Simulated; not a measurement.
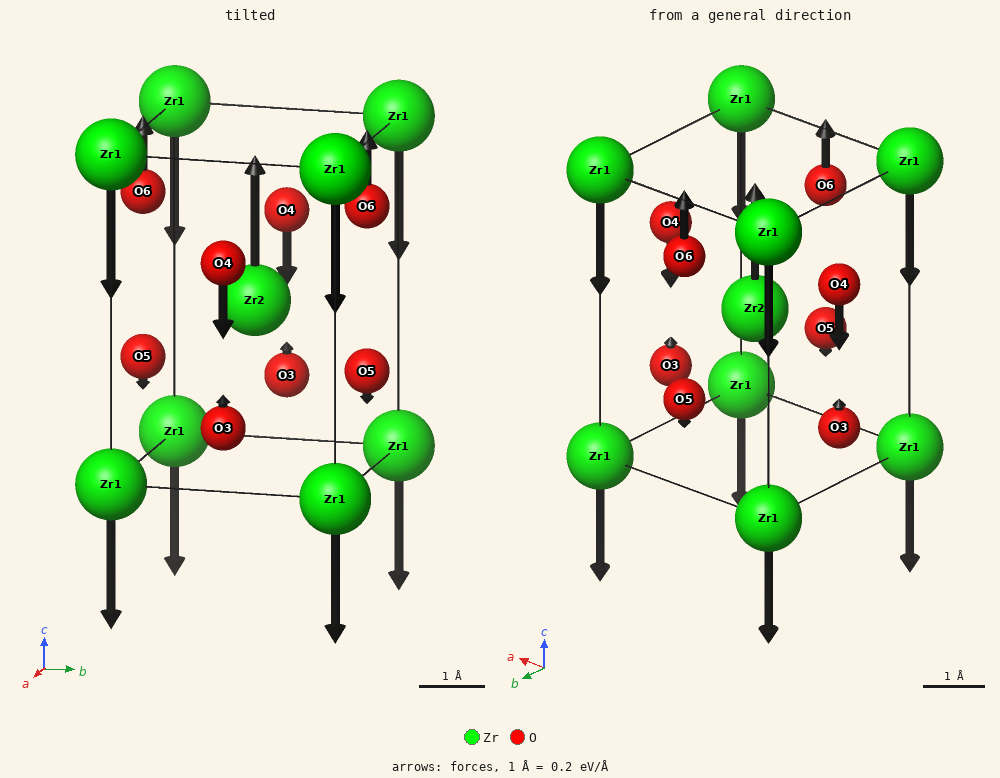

The figure gives a spheres-only picture of the atoms, viewed slightly off an axis and from a general direction. The edges of the simulation cell are marked. The arrows are the computed forces on the atoms.

System: ZrO$_{2}$. Run with an electronic-structure code, DFT PBE, scalar-relativistic, plane waves, PAW and these settings: plane-wave cutoff 420 eV, the zone sampled with 6×6×4 points, Gaussian smearing of 0.05 eV, no spin polarisation.

Question: Has this structure been optimised to equilibrium?

Answer: No. The atoms still feel forces of up to about 0.36 eV/Å, far above a usual threshold of 0.01 to 0.03 eV/Å.

Question: Where is the maximum force, and how large is it?

Answer: Zr1 and Zr2, about 0.36 eV/Å.

Its origin is a structure as deposited in the Crystallography Open Database. The cell was then strained or its atoms displaced on purpose. It was run through an electronic-structure code as a DFT input.

Timing: the PBE single point behind this (6 atoms in its input) took 8.5 s of wall time on one thread of Arm Neoverse V1, with a peak memory of 0.37 GiB. The host was shared, so the time is rough. The program was a development build.
